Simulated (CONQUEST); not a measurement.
# A series of single points on SiP2

System: SiP2 (Pa-3, 12 atoms in the cell).
Method: Kohn-Sham DFT of a periodic cell, PBEsol, PseudoDojo NC PBEsol, no spin polarisation (CONQUEST 1.3).

The 7 runs differ only in the geometry, by an even scaling of the cell at fixed fractional positions. The structure derives from an entry of the Crystallography Open Database.

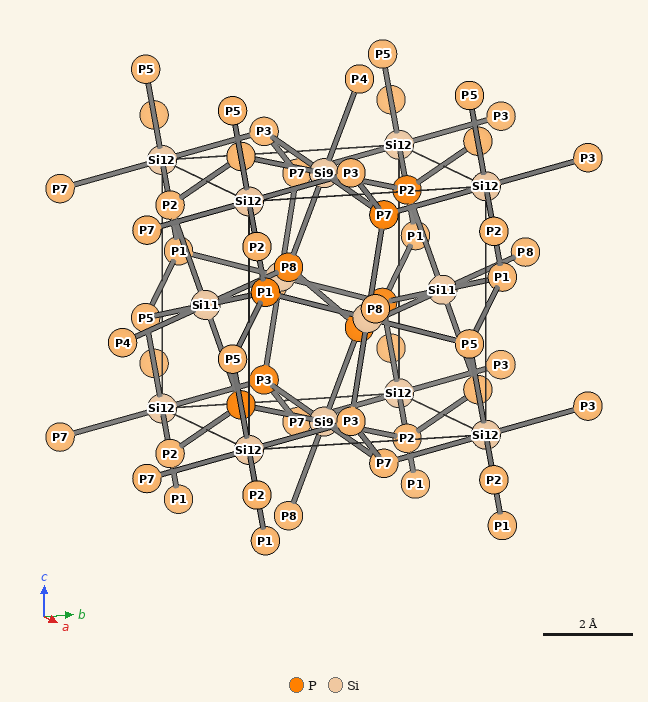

Figure 1. The structure of run 4 (ball-and-stick view of the cell of the calculation, seen slightly off an axis; neighbours outside the cell are drawn fainter; atoms are numbered from 1 in the order of the input). An atom can appear more than once, as a periodic image.

## Input of run 4
```
IO.Title SiP2
IO.Coordinates coords.dat
IO.FractionalAtomicCoords T
IO.Iprint 2
IO.Iprint_init 1
General.NumberOfSpecies 2
General.PseudopotentialType hamann
AtomMove.TypeOfRun static
AtomMove.FullStress T
Grid.PointsAlongX 60
Grid.PointsAlongY 60
Grid.PointsAlongZ 60
DM.SolutionMethod diagon
Diag.MPMesh T
Diag.GammaCentred T
Diag.MPMeshX 5
Diag.MPMeshY 5
Diag.MPMeshZ 5
Diag.kT 0.00183747
minE.SCTolerance 1e-6
SC.MaxIters 100
IO.AtomChargeOutput T
%block ChemicalSpeciesLabel
1 30.970 P
2 28.090 Si
%endblock
```

Command:
```bash
OMP_NUM_THREADS=1 Conquest
```

Lattice vectors (Å) and fractional positions of run 4:
```
   5.681000    0.000000    0.000000
   0.000000    5.681000    0.000000
   0.000000    0.000000    5.681000
P   0.890470  0.109530  0.609530
P   0.390470  0.890470  0.890470
P   0.109530  0.390470  0.109530
P   0.609530  0.609530  0.390470
P   0.109530  0.890470  0.390470
P   0.609530  0.109530  0.109530
P   0.890470  0.609530  0.890470
P   0.390470  0.390470  0.609530
Si  0.500000  0.500000  0.000000
Si  0.000000  0.500000  0.500000
Si  0.500000  0.000000  0.500000
Si  0.000000  0.000000  0.000000
```

Run 2 has the same physical settings and fractional positions; its lattice vectors (Å) are:
```
   5.604220    0.000000    0.000000
   0.000000    5.604220    0.000000
   0.000000    0.000000    5.604220
```

## Results, with one run withheld

| run | volume per atom (Å³) | free energy per atom, from the lowest run given (meV) | pressure (GPa) |
| --- | --- | --- | --- |
| 1 | 14.362 | 46.70 | 12.71 |
| 2 | 14.668 | ? | ? |
| 3 | 14.973 | 11.68 | 5.90 |
| 4 | 15.279 | 3.21 | 3.02 |
| 5 | 15.585 | 0.00 | 0.45 |
| 6 | 15.890 | 1.64 | −1.95 |
| 7 | 16.196 | 7.30 | −4.02 |

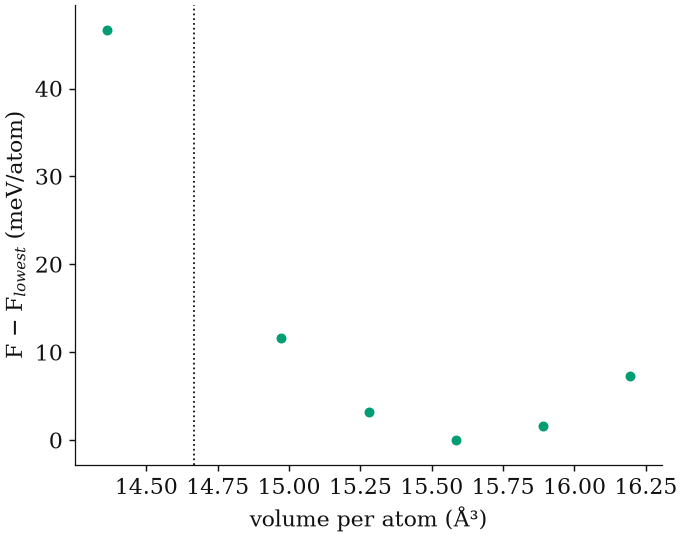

Figure 2. Free energy per atom of the runs given; the dotted line marks run 2.

Estimate the energy of run 2 from the others.

A cubic polynomial in V^(−2/3) (the Birch–Murnaghan form), fitted to the 6 runs given, misses them by at most 0.07 meV per atom. With x = V^(−2/3) − 0.16183 Å⁻², it reads F = 1.8865 + 2012.4 x + 5.3629e+05 x² + 9.3145e+05 x³ (meV per atom). At run 2 it gives 25.89 meV per atom, and the run itself gives 25.92. The slope of the fit gives a pressure −dF/dV of 9.12 GPa there, and the run prints 9.21 GPa. The two needn't agree exactly: the fit is approximate, and the printed stress carries an error of its own. The fit has its minimum at 15.633 Å³ per atom, where V d²F/dV² gives 124 GPa. Cell shape and fractional positions are held, so this is the stiffness under even scaling; the relaxed bulk modulus wasn't computed.

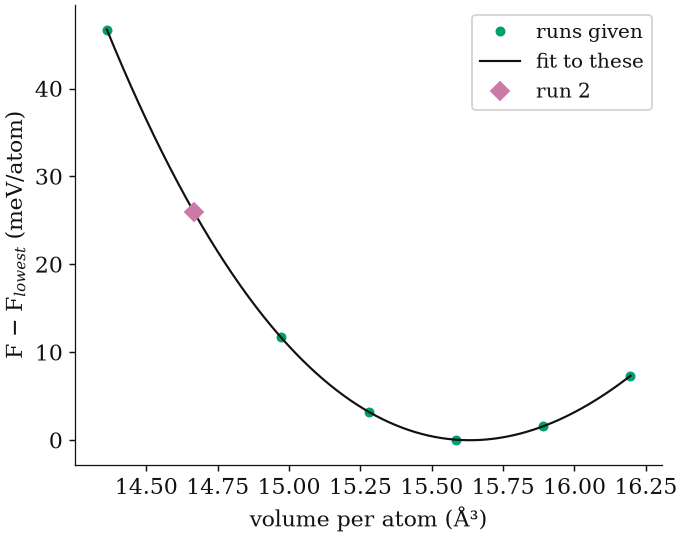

Figure 3. The fit and the withheld run.

## Some lines of the output (run 2)
```
[...]
          DFT Total Energy                 :       -72.318120921938302 Ha
          Free Energy (E-TS)               :       -72.327508850003866 Ha
          DFT Total Energy                 :       -72.323276488694219 Ha
          Free Energy (E-TS)               :       -72.324256961665156 Ha
          DFT Total Energy                 :       -72.323758638948703 Ha
          Free Energy (E-TS)               :       -72.324199951836803 Ha
          DFT Total Energy                 :       -72.323802597511985 Ha
          Free Energy (E-TS)               :       -72.324193130394519 Ha
          DFT Total Energy                 :       -72.323802435196711 Ha
          Free Energy (E-TS)               :       -72.324193003534617 Ha
          DFT Total Energy                 :       -72.323802053423606 Ha
      | Free Energy as E-TS      =       -72.324193003534617 Ha
      |* DFT total energy        =       -72.323802053423606 Ha
    force: Average pressure:      9.20702799 GPa
```

Notes: With a small basis of atomic orbitals these values can differ much from converged plane-wave results.

Run times: 7 timed runs behind this (PBEsol equation of state) took 2.2 to 3.2 min of wall time each (median 2.7 min), on one thread of AMD EPYC 7R43 (Zen 3). The hosts were shared with other jobs, which can slow a run.
